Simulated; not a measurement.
System: SiO2, space group C2 (No. 5), 12 atoms in the cell.

```
Si O
1.0
     3.45075    3.71508    0.00000
     3.45075   -3.71508    0.00000
     1.39558    0.00000   -6.61198
Si O
4 8
Direct
  0.01054 0.01054 0.76505
  0.98946 0.98946 0.23495
  0.18263 0.43871 0.42190
  0.56129 0.81737 0.57810
  0.45864 0.54136 0.50000
  0.94815 0.05185 0.00000
  0.31661 0.93945 0.70764
  0.06055 0.68339 0.29236
  0.97558 0.29306 0.62223
  0.70694 0.02442 0.37777
  0.22569 0.20415 0.27949
  0.79585 0.77431 0.72051
```

Method: DFT with LDA, PAW plane waves, no spin polarisation, 5×5×4 k mesh, 420 eV cutoff.

What does the calculation give for the electronic structure? The path is Γ–A–I2–I–M2–Γ–Y–L2–Γ–V2.

The bands leave a gap. The gap along this path is 5.30 eV and direct: both edges lie at Γ. The top valence level at Γ is a single band, not degenerate (spin aside). The next level lies only 0.20 eV lower. The direct gaps are 6.45 eV at A and 5.30 eV at Γ.

The atoms aren't at rest in this cell (largest force 0.8 eV/Å), so the relaxed material can differ. The cell is at −6 GPa in this functional.

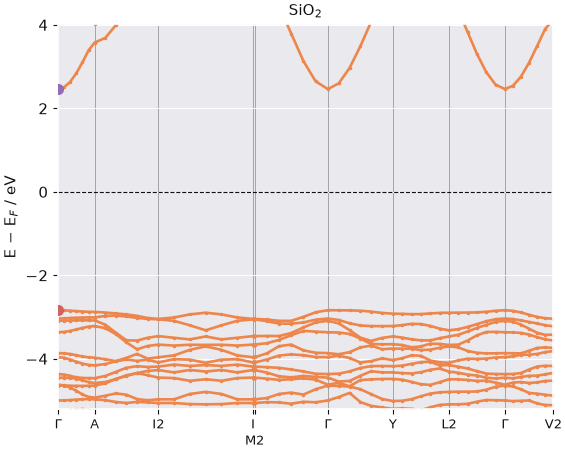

Band structure. Energies are counted from the Fermi level. The path runs straight from each named point to the next. The path has few k points, so lines between them are rough.

Cost: the run behind this (12 atoms in its input) took 2.6 min of wall time on one thread (processor not recorded). The program was a development build.
